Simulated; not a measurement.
# Geometry relaxation of TaN (part 3 of 3)

The same run, continued: TaN (slab, 24 atoms in the cell); DFT PBEsol, scalar-relativistic, plane waves, PAW, no spin polarisation; cutoff 420 eV, 12×5×1 k-mesh, Gaussian smearing of 0.1 eV. The structure derives from an entry of the Crystallography Open Database. It belongs to a series of runs on one base structure; here: (2 1 0) slab, atoms relaxed.

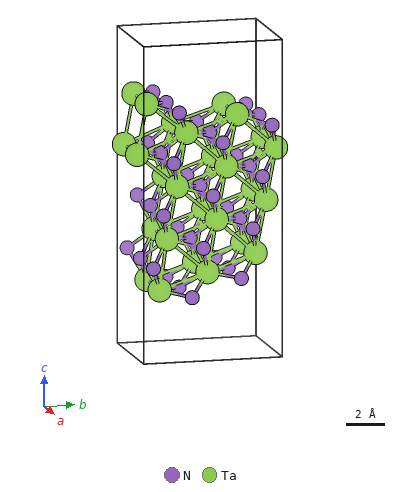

**Figure 1.** The geometry at step 4 of the log (ball-and-stick view of the 2 × 1 repeat of the cell, with the vacuum cut short, seen slightly off an axis).

## Trajectory as extended XYZ, continued
```
24
Lattice="2.8707 0.0000 0.0000 0.0000 7.7361 0.0000 0.0000 0.0000 25.8471" Properties=species:S:1:pos:R:3:forces:R:3 step=2 energy=-122242.13735
N     0.0000    2.6919    7.6406    0.0000   0.2598   0.1671
Ta    1.4354    1.2764    7.9131    0.0000  -1.1561  -0.6186
N     0.0000    5.4738    8.5847    0.0000  -0.3396  -0.0655
Ta    1.4354    3.9113    8.6749    0.0000   0.3603   0.6991
N     0.0000    0.5083    9.4080    0.0000   0.3176  -0.0982
Ta    1.4354    6.5459    9.6779    0.0000   1.0572   0.0582
N     0.0000    3.3288   10.3115    0.0000  -0.1158   0.4696
Ta    1.4354    1.6550   10.6594    0.0000   0.0483   0.4439
N     0.0000    6.0894   11.3183    0.0000  -0.1920   0.0125
Ta    1.4354    4.4209   11.6205    0.0000  -0.0516   0.0611
N     0.0000    1.1171   12.2781    0.0000  -0.1320   0.0660
Ta    1.4354    7.1933   12.5982    0.0000  -0.0648  -0.1967
N     0.0000    3.8789   13.2400    0.0000  -0.0988   0.0800
Ta    1.4354    2.2218   13.5665    0.0000   0.1948  -0.0227
N     0.0000    6.6325   14.1972    0.0000  -0.0316  -0.0715
Ta    1.4354    4.9719   14.5454    0.0000  -0.0820  -0.0500
N     0.0000    1.6857   15.1741    0.0000  -0.0710  -0.1671
Ta    1.4354    0.0151   15.4734    0.0000  -0.1863  -0.7372
N     0.0000    4.4083   16.1579    0.0000   0.2628   0.1865
Ta    1.4354    2.7305   16.5419    0.0000   1.3104  -1.0033
N     0.0000    7.1825   17.0231    0.0000  -0.0103  -0.1645
Ta    1.4354    5.5749   17.4031    0.0000   0.0974  -0.1443
N     0.0000    2.0841   17.9709    0.0000  -0.6743  -0.1522
Ta    1.4354    0.6046   18.1871    0.0000  -0.7006   1.2484
24
Lattice="2.8707 0.0000 0.0000 0.0000 7.7361 0.0000 0.0000 0.0000 25.8471" Properties=species:S:1:pos:R:3:forces:R:3 step=3 energy=-122242.35348
N     0.0000    2.6975    7.7280    0.0000   0.1147  -0.1643
Ta    1.4354    1.2585    7.9174    0.0000   0.0316  -0.0183
N     0.0000    5.4803    8.6557    0.0000  -0.2834  -0.2448
Ta    1.4354    3.9239    8.7697    0.0000   0.0933   0.1186
N     0.0000    0.5519    9.4265    0.0000  -0.0440  -0.0703
Ta    1.4354    6.6052    9.7017    0.0000  -0.0457  -0.1119
N     0.0000    3.3271   10.3922    0.0000   0.0456   0.0320
Ta    1.4354    1.6639   10.7026    0.0000   0.1005  -0.0886
N     0.0000    6.0903   11.3201    0.0000   0.0978   0.1202
Ta    1.4354    4.4351   11.6516    0.0000  -0.1666  -0.1994
N     0.0000    1.1075   12.2939    0.0000   0.0534  -0.1126
Ta    1.4354    7.1894   12.5785    0.0000  -0.0023   0.0814
N     0.0000    3.8768   13.2475    0.0000   0.0179   0.0022
Ta    1.4354    2.2309   13.5511    0.0000  -0.0843   0.2157
N     0.0000    6.6183   14.1569    0.0000   0.0872   0.0741
Ta    1.4354    4.9726   14.5286    0.0000   0.0214  -0.0702
N     0.0000    1.6797   15.1303    0.0000   0.0401  -0.0672
Ta    1.4354    0.0056   15.4067    0.0000   0.0183   0.2721
N     0.0000    4.4305   16.1370    0.0000  -0.0479   0.0612
Ta    1.4354    2.7489   16.4783    0.0000   0.0639   0.1357
N     0.0000    7.1736   16.9623    0.0000  -0.0512   0.0262
Ta    1.4354    5.5849   17.3667    0.0000  -0.0323  -0.0553
N     0.0000    2.0062   17.8857    0.0000  -0.1166   0.0923
Ta    1.4354    0.5441   18.1765    0.0000   0.0890  -0.0267
24
Lattice="2.8707 0.0000 0.0000 0.0000 7.7361 0.0000 0.0000 0.0000 25.8471" Properties=species:S:1:pos:R:3:forces:R:3 step=4 energy=-122242.36979
N     0.0000    2.7093    7.6954    0.0000  -0.0774   0.0087
Ta    1.4354    1.2648    7.8950    0.0000   0.0572  -0.0681
N     0.0000    5.4526    8.6143    0.0000   0.3420   0.1384
Ta    1.4354    3.9263    8.7553    0.0000  -0.1335  -0.0003
N     0.0000    0.5515    9.3977    0.0000  -0.0445   0.0503
Ta    1.4354    6.6025    9.6790    0.0000  -0.0907  -0.0402
N     0.0000    3.3346   10.3815    0.0000  -0.0826   0.0336
Ta    1.4354    1.6661   10.6872    0.0000   0.0301   0.0275
N     0.0000    6.1010   11.3227    0.0000  -0.0363  -0.1212
Ta    1.4354    4.4337   11.6403    0.0000   0.0067   0.0216
N     0.0000    1.1136   12.2849    0.0000   0.0229  -0.0030
Ta    1.4354    7.1955   12.5819    0.0000  -0.0016   0.0019
N     0.0000    3.8781   13.2475    0.0000   0.0072   0.0114
Ta    1.4354    2.2299   13.5639    0.0000   0.0126  -0.0270
N     0.0000    6.6313   14.1709    0.0000  -0.0372   0.0082
Ta    1.4354    4.9754   14.5292    0.0000   0.0023   0.0627
N     0.0000    1.6846   15.1418    0.0000   0.0030   0.0824
Ta    1.4354    0.0083   15.4332    0.0000  -0.0131  -0.0555
N     0.0000    4.4252   16.1565    0.0000  -0.0133  -0.0837
Ta    1.4354    2.7512   16.5056    0.0000  -0.0316   0.0202
N     0.0000    7.1645   16.9827    0.0000   0.0054   0.0338
Ta    1.4354    5.5744   17.3752    0.0000   0.0276  -0.0006
N     0.0000    1.9881   17.9234    0.0000   0.1277  -0.1018
Ta    1.4354    0.5406   18.2004    0.0000  -0.0828   0.0008
24
Lattice="2.8707 0.0000 0.0000 0.0000 7.7361 0.0000 0.0000 0.0000 25.8471" Properties=species:S:1:pos:R:3:forces:R:3 step=5 energy=-122242.37559
N     0.0000    2.7074    7.6985    0.0000  -0.0019  -0.0037
Ta    1.4354    1.2650    7.8948    0.0000  -0.0003   0.0006
N     0.0000    5.4664    8.6244    0.0000   0.0061   0.0077
Ta    1.4354    3.9240    8.7581    0.0000   0.0016   0.0075
N     0.0000    0.5498    9.4028    0.0000  -0.0107  -0.0112
Ta    1.4354    6.6014    9.6820    0.0000  -0.0079   0.0062
N     0.0000    3.3277   10.3843    0.0000   0.0119   0.0033
Ta    1.4354    1.6645   10.6895    0.0000   0.0126   0.0065
N     0.0000    6.0967   11.3180    0.0000   0.0011  -0.0022
Ta    1.4354    4.4318   11.6419    0.0000  -0.0132  -0.0042
N     0.0000    1.1129   12.2864    0.0000   0.0035  -0.0055
Ta    1.4354    7.1931   12.5818    0.0000   0.0047  -0.0026
N     0.0000    3.8778   13.2488    0.0000  -0.0057  -0.0028
Ta    1.4354    2.2293   13.5636    0.0000  -0.0023  -0.0062
N     0.0000    6.6279   14.1703    0.0000   0.0006  -0.0022
Ta    1.4354    4.9748   14.5303    0.0000   0.0020  -0.0001
N     0.0000    1.6841   15.1449    0.0000   0.0031  -0.0118
Ta    1.4354    0.0079   15.4299    0.0000  -0.0031   0.0020
N     0.0000    4.4256   16.1488    0.0000   0.0049  -0.0038
Ta    1.4354    2.7512   16.5019    0.0000   0.0037   0.0065
N     0.0000    7.1673   16.9821    0.0000  -0.0010  -0.0038
Ta    1.4354    5.5776   17.3726    0.0000  -0.0082   0.0104
N     0.0000    1.9967   17.9136    0.0000  -0.0022  -0.0050
Ta    1.4354    0.5420   18.1966    0.0000   0.0005   0.0137
24
Lattice="2.8707 0.0000 0.0000 0.0000 7.7361 0.0000 0.0000 0.0000 25.8471" Properties=species:S:1:pos:R:3:forces:R:3 step=6 energy=-122242.37560
N     0.0000    2.7074    7.6985    0.0000  -0.0019  -0.0035
Ta    1.4354    1.2650    7.8948    0.0000   0.0001   0.0007
N     0.0000    5.4664    8.6244    0.0000   0.0063   0.0075
Ta    1.4354    3.9240    8.7581    0.0000   0.0014   0.0076
N     0.0000    0.5498    9.4028    0.0000  -0.0105  -0.0113
Ta    1.4354    6.6014    9.6820    0.0000  -0.0078   0.0064
N     0.0000    3.3277   10.3843    0.0000   0.0117   0.0033
Ta    1.4354    1.6645   10.6895    0.0000   0.0127   0.0064
N     0.0000    6.0967   11.3180    0.0000   0.0011  -0.0018
Ta    1.4354    4.4318   11.6419    0.0000  -0.0129  -0.0042
N     0.0000    1.1129   12.2864    0.0000   0.0033  -0.0054
Ta    1.4354    7.1931   12.5818    0.0000   0.0045  -0.0027
N     0.0000    3.8778   13.2488    0.0000  -0.0058  -0.0028
Ta    1.4354    2.2293   13.5636    0.0000  -0.0026  -0.0060
N     0.0000    6.6279   14.1703    0.0000   0.0007  -0.0024
Ta    1.4354    4.9748   14.5303    0.0000   0.0021   0.0001
N     0.0000    1.6841   15.1449    0.0000   0.0031  -0.0120
Ta    1.4354    0.0079   15.4299    0.0000  -0.0031   0.0019
N     0.0000    4.4256   16.1488    0.0000   0.0050  -0.0039
Ta    1.4354    2.7512   16.5019    0.0000   0.0039   0.0066
N     0.0000    7.1673   16.9821    0.0000  -0.0010  -0.0037
Ta    1.4354    5.5776   17.3726    0.0000  -0.0083   0.0105
N     0.0000    1.9967   17.9136    0.0000  -0.0022  -0.0050
Ta    1.4354    0.5420   18.1966    0.0000   0.0002   0.0137
```

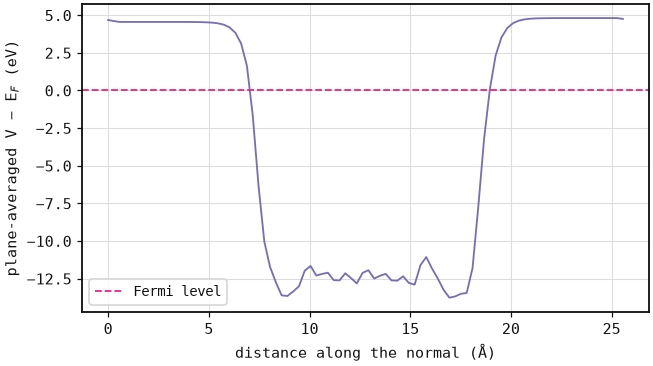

**Figure 2.** Plane average of the electrostatic potential energy of an electron across the cell, from the Fermi level. The vacuum level lies 4.81 eV above the Fermi level on the upper side and 4.55 eV on the lower.

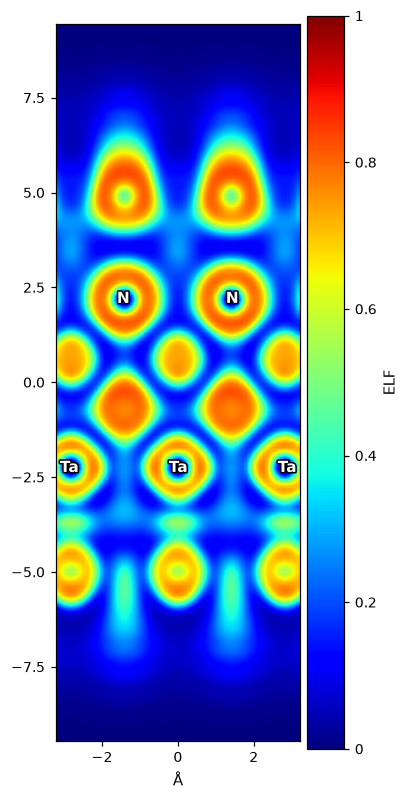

**Figure 3.** Electron localisation function on the (010) plane of the calculation cell, a cut from vacuum to vacuum. The strong features right at Ta lie inside the PAW spheres (semicore, d or f shells) and say nothing about bonding. In a PAW calculation such maps are meaningful between the atoms, not at the nuclei.

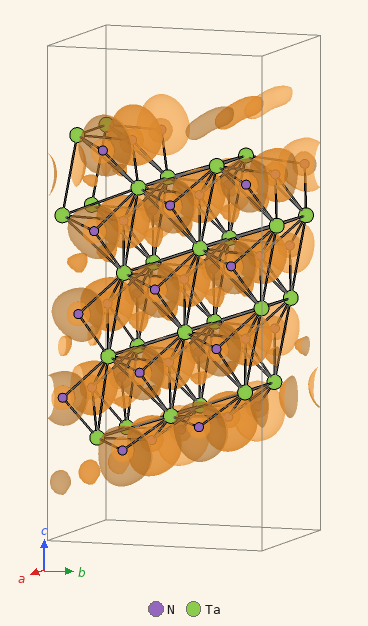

**Figure 4.** Isosurface of the ELF at 0.65 (orange), seen slightly off an axis. Only the valence region is drawn (cores and ρ < 0.01 e/Å³ removed). Sticks mark near contacts. Profiles from the grid: Ta–N (2.04 Å): the ELF peaks at about 0.80 in the valence shell of N, 0.6 Å from its nucleus, and drops to about 0.25 between the two atoms (a polar contact without a shared pair, in a metal). Ta–Ta (2.78 Å): the ELF is about 0.25 at the midpoint (no shared electron pair).

This output came from the following input.

## Input file
```yaml
crystal:
  lattice:
    - [2.8707276426, 0.0, 0.0]
    - [0.0, 7.7361478487, 0.0]
    - [0.0, 0.0, 25.8471342471]
  atoms:
    - { symbol: "N", position: [0.0, 0.3571428571, 0.2901675647] }
    - { symbol: Ta, position: [0.5, 0.1428571429, 0.3025106492] }
    - { symbol: "N", position: [0.0, 0.7142857143, 0.327196818] }
    - { symbol: Ta, position: [0.5, 0.5, 0.3395399024] }
    - { symbol: "N", position: [0.0, 0.0714285714, 0.3642260713] }
    - { symbol: Ta, position: [0.5, 0.8571428571, 0.3765691557] }
    - { symbol: "N", position: [0.0, 0.4285714286, 0.4012553246] }
    - { symbol: Ta, position: [0.5, 0.2142857143, 0.413598409] }
    - { symbol: "N", position: [0.0, 0.7857142857, 0.4382845779] }
    - { symbol: Ta, position: [0.5, 0.5714285714, 0.4506276623] }
    - { symbol: "N", position: [0.0, 0.1428571429, 0.4753138311] }
    - { symbol: Ta, position: [0.5, 0.9285714286, 0.4876569156] }
    - { symbol: "N", position: [0.0, 0.5, 0.5123430844] }
    - { symbol: Ta, position: [0.5, 0.2857142857, 0.5246861689] }
    - { symbol: "N", position: [0.0, 0.8571428571, 0.5493723377] }
    - { symbol: Ta, position: [0.5, 0.6428571429, 0.5617154221] }
    - { symbol: "N", position: [0.0, 0.2142857143, 0.586401591] }
    - { symbol: Ta, position: [0.5, 0.0, 0.5987446754] }
    - { symbol: "N", position: [0.0, 0.5714285714, 0.6234308443] }
    - { symbol: Ta, position: [0.5, 0.3571428571, 0.6357739287] }
    - { symbol: "N", position: [0.0, 0.9285714286, 0.6604600976] }
    - { symbol: Ta, position: [0.5, 0.7142857143, 0.672803182] }
    - { symbol: "N", position: [0.0, 0.2857142857, 0.6974893508] }
    - { symbol: Ta, position: [0.5, 0.0714285714, 0.7098324353] }
basis:
  ecutwfc: 420
kpoints:
  mp_grid: { grid: [12, 5, 1] }
hamiltonian:
  xc: pbesol
scf:
  occupations: { method: gaussian, width: 0.1 }
output:
  forces: true
  eigenvalues: true
  write_density: true
  write_potential: true
  elf: true
  volumetric_format: npy
relax:
  adjacent_minimum: "off"
  f_tol: 0.02
  max_steps: 60
efield:
  axis: 3
  dipole_correction: true
  ramp_width: 0.04
```

Launch command:
```bash
dft run input.yaml --threads 2 --pin off --max-ram 5120MiB --backend cpu --events-out ev --progress --plain --runs-dir out
```

## Results in brief

- outcome: converged
- electrons treated: 216
- free energy: −122242.3756 eV
- work function, top face: 4.81 eV
- work function, bottom face: 4.55 eV
- Fermi energy: 6.506 eV
- gap on the k-point mesh: none (metallic)
- final volume: 574.02 Å³
- work function (upper face): 4.81 eV
- largest force (length of the vector) at the end: 0.015 eV/Å
- hardware: 2 threads of AMD EPYC (Zen 3), 64 GiB of memory available, shared host
- wall time: 11 min (CPU time 21 min)
- peak memory: 1.9 GiB

The program warns: the exchange-correlation potential is rough where the density is thin. Spin–orbit coupling is left out, which matters for Ta.
